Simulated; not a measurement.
## What a change does: single-point calculation on TiRu

System: TiRu (Pm-3m, 2 atoms in the cell).
Method of run A: DFT, PBEsol, PAW with the program's default frozen-core files, scalar-relativistic; levels and slopes on a fine mesh, independent-particle optical spectra, no spin polarisation.

The structure derives from an entry of the Crystallography Open Database. Text and figures count atoms from 1; the logs count them from 0 in places.

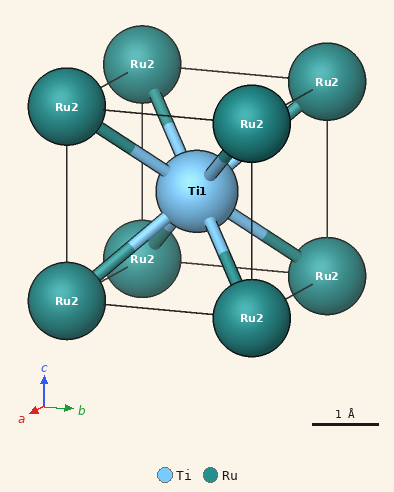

The structure as given in the input (ball-and-stick view of the cell of the calculation, seen slightly off an axis; atoms are numbered from 1 in the order of the input).

**The input, run A**
```yaml
crystal:
  lattice:
    - [3.0459630421, 0.0, 0.0]
    - [0.0, 3.0459630421, 0.0]
    - [0.0, 0.0, 3.0459630421]
  atoms:
    - { symbol: Ti, position: [0.5, 0.5, 0.5] }
    - { symbol: Ru, position: [0.0, 0.0, 0.0] }
kpoints:
  mp_grid: { grid: [14, 14, 14] }
scf:
  occupations: { method: fermi_dirac, width: 0.08 }
hamiltonian:
  xc: pbesol
  pseudopotentials: { kind: paw }
output:
  forces: true
  stress: true
  eigenvalues: true
  eigenstates:
    nscf_kmesh: { grid: [20, 20, 20] }
    de_dk: true
    e_range: [-14, 14]
  optics:
    e_range: [0, 25]
    de: 0.2
    sigma: 0.2
    bands: { spectra_wanted_up_to: 25 }
    nscf_kmesh: { grid: [20, 20, 20] }
    drude_damping: 0.03
checkpoint:
  write: ck
  write_wavefunctions: false
```

Launched with:
```bash
dft run input.yaml --threads 1 --pin off --max-ram 3072MiB --backend cpu --events-out ev --progress --plain --runs-dir out
```

Hardware: 1 thread of Arm Neoverse V2, 112 GiB of memory available, shared host.

**Output, shortened to warnings, some set-up lines, iterations and results (run A)**
```
Basis set: ecut = 420 eV, 515 PW (Γ), exchange–correlation on 48×48×48 points (8 copies of the dense FFT grid, shifted against one another)
Symmetry: 48 space group operations
k-points: 120 of 2744
Initial density: superposition of atomic densities (neutral atoms: chi_scale 0, normalization atom), corrected by the library's trained network
[...]
SCF iter   1: F=—  HF=-8291.923436 eV  |F-HF|=—  |Δ(HF+E_count)|=         —  Δρ=9.33e-3  dr2=3.11e-2  ethr=1.77e-3  ⟨swp⟩=4.9  Hψ=8910  notcnv=0
SCF iter   2: F=—  HF=-8291.919257 eV  |F-HF|=—  |Δ(HF+E_count)|=   4.18e-3  Δρ=5.15e-3  dr2=1.18e-2  ethr=1.11e-4  ⟨swp⟩=2.0  Hψ=4031  notcnv=0
SCF iter   3: F=—  HF=-8291.917702 eV  |F-HF|=—  |Δ(HF+E_count)|=   1.55e-3  Δρ=8.53e-4  dr2=3.48e-4  ethr=4.22e-5  ⟨swp⟩=2.1  Hψ=2564  notcnv=0
SCF iter   4: F=—  HF=-8291.917680 eV  |F-HF|=—  |Δ(HF+E_count)|=   2.25e-5  Δρ=1.03e-4  dr2=2.12e-6  ethr=1.24e-6  ⟨swp⟩=2.0  Hψ=3102  notcnv=0
SCF iter   5: F=—  HF=-8291.917692 eV  |F-HF|=—  |Δ(HF+E_count)|=   1.19e-5  Δρ=7.37e-6  dr2=1.65e-8  ethr=7.57e-9  ⟨swp⟩=2.1  Hψ=3675  notcnv=0
SCF iter   6: F=—  HF=-8291.917692 eV  |F-HF|=—  |Δ(HF+E_count)|=   1.72e-9  Δρ=6.76e-7  dr2=1.19e-10  ethr=5.90e-11  ⟨swp⟩=2.1  Hψ=3107  notcnv=0
SCF iter   7: F=-8291.917692 eV  HF=-8291.917692 eV  |F-HF|=3.64e-12  |Δ(HF+E_count)|=    0.00e0  Δρ=1.37e-7  dr2=3.91e-12  ethr=1.00e-12  ⟨swp⟩=5.0  Hψ=9345  notcnv=0
SCF 1 converged in 7 iterations: F = -8291.917692 eV  dr2 = 3.91e-12
NSCF: frozen V_eff on 286 k-points
Optics k sum: 0 of 286 k-points
Optics k sum: 15 of 286 k-points
Optics k sum: 29 of 286 k-points
Optics k sum: 43 of 286 k-points
Optics k sum: 58 of 286 k-points
Optics k sum: 72 of 286 k-points
Optics k sum: 86 of 286 k-points
Optics k sum: 101 of 286 k-points
Optics k sum: 115 of 286 k-points
Optics k sum: 129 of 286 k-points
Optics k sum: 143 of 286 k-points
Optics k sum: 158 of 286 k-points
Optics k sum: 172 of 286 k-points
Optics k sum: 186 of 286 k-points
Optics k sum: 201 of 286 k-points
Optics k sum: 215 of 286 k-points
Optics k sum: 229 of 286 k-points
Optics k sum: 244 of 286 k-points
Optics k sum: 258 of 286 k-points
Optics k sum: 272 of 286 k-points
Optics k sum: 286 of 286 k-points
Optics k sum: 0 of 286 k-points
Optics k sum: 15 of 286 k-points
Optics k sum: 29 of 286 k-points
Optics k sum: 43 of 286 k-points
Optics k sum: 58 of 286 k-points
Optics k sum: 72 of 286 k-points
Optics k sum: 86 of 286 k-points
Optics k sum: 101 of 286 k-points
Optics k sum: 115 of 286 k-points
Optics k sum: 129 of 286 k-points
Optics k sum: 143 of 286 k-points
Optics k sum: 158 of 286 k-points
Optics k sum: 172 of 286 k-points
Optics k sum: 186 of 286 k-points
Optics k sum: 201 of 286 k-points
Optics k sum: 215 of 286 k-points
Optics k sum: 229 of 286 k-points
Optics k sum: 244 of 286 k-points
Optics k sum: 258 of 286 k-points
Optics k sum: 272 of 286 k-points
Optics k sum: 286 of 286 k-points
NSCF: frozen V_eff on 286 k-points
[...]
```

For run B the input was changed thus:
```diff
+  mixing: { algorithm: broyden, beta: 0.1, ndim: 4 }
+  hubbard: { sites: [{ species: Ti, l: d, u_eff: 4.0 }], double_counting: fll }
```

What does this change do to the results?

The total energies belong to different models, so their difference says nothing on which is more stable or more accurate. The pressure goes from 0.01 to 5.40 GPa.

**Output, shortened to warnings, some set-up lines, iterations and results (run B)**
```
Basis set: ecut = 420 eV, 515 PW (Γ), exchange–correlation on 48×48×48 points (8 copies of the dense FFT grid, shifted against one another)
Symmetry: 48 space group operations
k-points: 120 of 2744
Initial density: superposition of atomic densities (chi_scale 0.1, normalization cell, long waves kept (reshape's long-wave potential 0.00 eV rms))
[...]
SCF iter   1: F=—  HF=-8290.479937 eV  |F-HF|=—  |Δ(HF+E_count)|=         —  Δρ=2.15e-1  dr2=1.92e1  ethr=3.10e-3  ⟨swp⟩=4.7  Hψ=8502  notcnv=0
SCF iter   2: F=—  HF=-8289.421541 eV  |F-HF|=—  |Δ(HF+E_count)|=    1.06e0  Δρ=1.58e-1  dr2=9.50e0  ethr=3.10e-3  ⟨swp⟩=2.0  Hψ=3582  notcnv=0  κ⁻¹=1.0e0(r=1)
SCF iter   3: F=—  HF=-8288.229256 eV  |F-HF|=—  |Δ(HF+E_count)|=    1.19e0  Δρ=6.70e-2  dr2=1.06e0  ethr=3.10e-3  ⟨swp⟩=2.6  Hψ=4399  notcnv=0  defer=1  κ⁻¹=2.6e-3(r=2)
SCF iter   4: F=—  HF=-8288.008896 eV  |F-HF|=—  |Δ(HF+E_count)|=   2.20e-1  Δρ=4.42e-2  dr2=6.77e-1  ethr=3.10e-3  ⟨swp⟩=2.1  Hψ=4008  notcnv=0  κ⁻¹=3.7e-5(r=3)
SCF iter   5: F=—  HF=-8287.972526 eV  |F-HF|=—  |Δ(HF+E_count)|=   3.64e-2  Δρ=2.74e-2  dr2=2.23e-1  ethr=2.42e-3  ⟨swp⟩=2.4  Hψ=4001  notcnv=0  κ⁻¹=6.1e-6(r=4)
[... 18 lines ...]
SCF iter  24: F=—  HF=-8287.949902 eV  |F-HF|=—  |Δ(HF+E_count)|=  1.75e-10  Δρ=8.56e-7  dr2=8.40e-11  ethr=1.00e-12  ⟨swp⟩=2.0  Hψ=2306  notcnv=0  κ⁻¹=2.0e-5(r=4)
SCF iter  25: F=—  HF=-8287.949902 eV  |F-HF|=—  |Δ(HF+E_count)|=  5.46e-12  Δρ=5.24e-7  dr2=3.54e-11  ethr=1.00e-12  ⟨swp⟩=2.3  Hψ=3180  notcnv=0  κ⁻¹=1.9e-2(r=4)
SCF iter  26: F=—  HF=-8287.949902 eV  |F-HF|=—  |Δ(HF+E_count)|=  1.82e-12  Δρ=4.24e-7  dr2=2.24e-11  ethr=1.00e-12  ⟨swp⟩=1.0  Hψ=2160  notcnv=0  κ⁻¹=1.3e-2(r=4)
SCF iter  27: F=-8287.949902 eV  HF=-8287.949902 eV  |F-HF|=1.82e-12  |Δ(HF+E_count)|=  1.46e-11  Δρ=1.26e-7  dr2=1.48e-12  ethr=1.00e-12  ⟨swp⟩=4.0  Hψ=9168  notcnv=0
SCF 1 converged in 27 iterations: F = -8287.949902 eV  dr2 = 1.48e-12
NSCF: frozen V_eff on 286 k-points
Optics k sum: 0 of 286 k-points
Optics k sum: 15 of 286 k-points
Optics k sum: 29 of 286 k-points
Optics k sum: 43 of 286 k-points
Optics k sum: 58 of 286 k-points
Optics k sum: 72 of 286 k-points
Optics k sum: 86 of 286 k-points
Optics k sum: 101 of 286 k-points
Optics k sum: 115 of 286 k-points
Optics k sum: 129 of 286 k-points
Optics k sum: 143 of 286 k-points
Optics k sum: 158 of 286 k-points
Optics k sum: 172 of 286 k-points
Optics k sum: 186 of 286 k-points
Optics k sum: 201 of 286 k-points
Optics k sum: 215 of 286 k-points
Optics k sum: 229 of 286 k-points
Optics k sum: 244 of 286 k-points
Optics k sum: 258 of 286 k-points
Optics k sum: 272 of 286 k-points
Optics k sum: 286 of 286 k-points
Optics k sum: 0 of 286 k-points
Optics k sum: 15 of 286 k-points
Optics k sum: 29 of 286 k-points
Optics k sum: 43 of 286 k-points
Optics k sum: 58 of 286 k-points
Optics k sum: 72 of 286 k-points
Optics k sum: 86 of 286 k-points
Optics k sum: 101 of 286 k-points
Optics k sum: 115 of 286 k-points
Optics k sum: 129 of 286 k-points
Optics k sum: 143 of 286 k-points
Optics k sum: 158 of 286 k-points
Optics k sum: 172 of 286 k-points
Optics k sum: 186 of 286 k-points
Optics k sum: 201 of 286 k-points
Optics k sum: 215 of 286 k-points
Optics k sum: 229 of 286 k-points
Optics k sum: 244 of 286 k-points
Optics k sum: 258 of 286 k-points
Optics k sum: 272 of 286 k-points
Optics k sum: 286 of 286 k-points
NSCF: frozen V_eff on 286 k-points
[...]
```

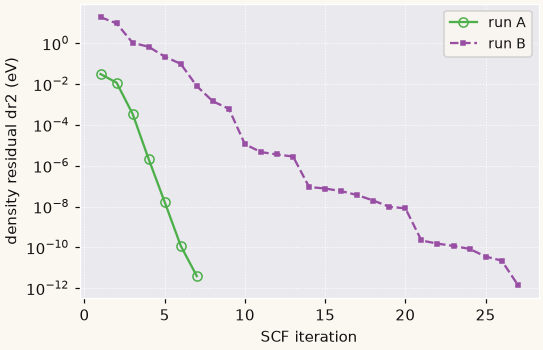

Convergence of the two runs: density residual dr2 against the SCF iteration. Run A takes 7 iterations in all, and run B takes 27.

**The two runs side by side**

| quantity | run A | run B |
| --- | --- | --- |
| outcome | converged | converged |
| free energy per atom (eV) | −4145.9588 | −4143.9750 |
| energy per atom, smearing taken to zero (eV) | −4145.9562 | −4143.9728 |
| pressure (GPa) | 0.01 | 5.40 |
| largest force (eV/Å) | 0.000 | 0.000 |
| irreducible k-points | 120 | 120 |
| plane waves at Γ | 515 | 515 |
| wall time (shared host) | 90 s | 2.1 min |

For both runs: Warnings: the optical spectrum is taken on partly filled bands. For run B: The cell is under a pressure of 5.4 GPa at this level, so it is not at its volume of zero pressure.
